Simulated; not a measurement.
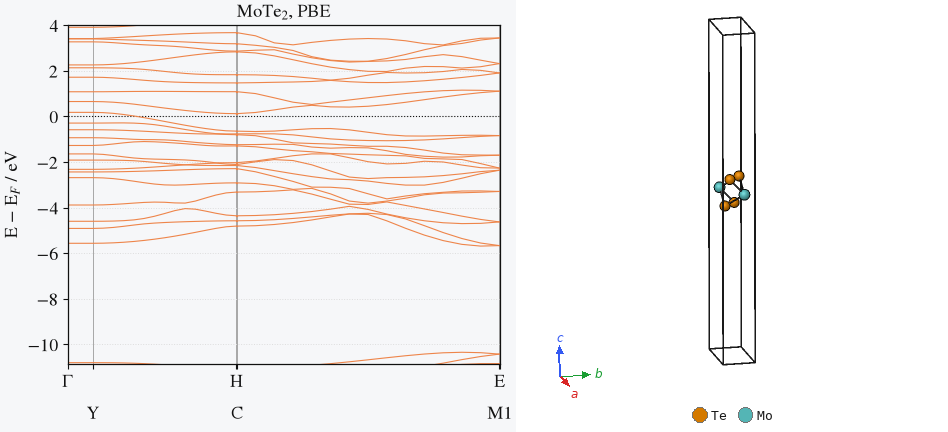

Band structure, beside the structure. Energies are counted from the Fermi level.

Calculation on a single layer of MoTe$_{2}$, 6 atoms in the cell.

Computed with an electronic-structure code: PBE, built-in PAW, no spin polarisation, no spin-orbit coupling, 4×8×1 k mesh, 420 eV cutoff, Fermi-Dirac smearing of 0.05 eV.

Metal, semiconductor or insulator?

Answer. A metal: 1 band crosses the Fermi level along this path.

Which levels at H lie nearest to the Fermi level?

Answer. At H the nearest levels lie 0.65 eV below and 0.12 eV above the Fermi level.

Spin-orbit coupling is left out, which matters for Te and Mo. The bands overlap only a little at an even electron count, and semilocal functionals can close small gaps, so the real material need not be a metal. In reduced coordinates of the cell that was run, Y is (0, 0, 0.5), H is (−0.5, 0, 0.507), C is (−0.5, 0, 0.5), E is (−0.5, 0.5, 0.5) and M1 is (−0.5, 0.5, 0.493).

Time and hardware: the PBE band structure behind this (6 atoms in its input) took 3.1 min (wall time) on 2 threads of AMD EPYC 7B13 (Zen 3), with a peak memory of 3.9 GiB. The host was shared, and the program was a development build.
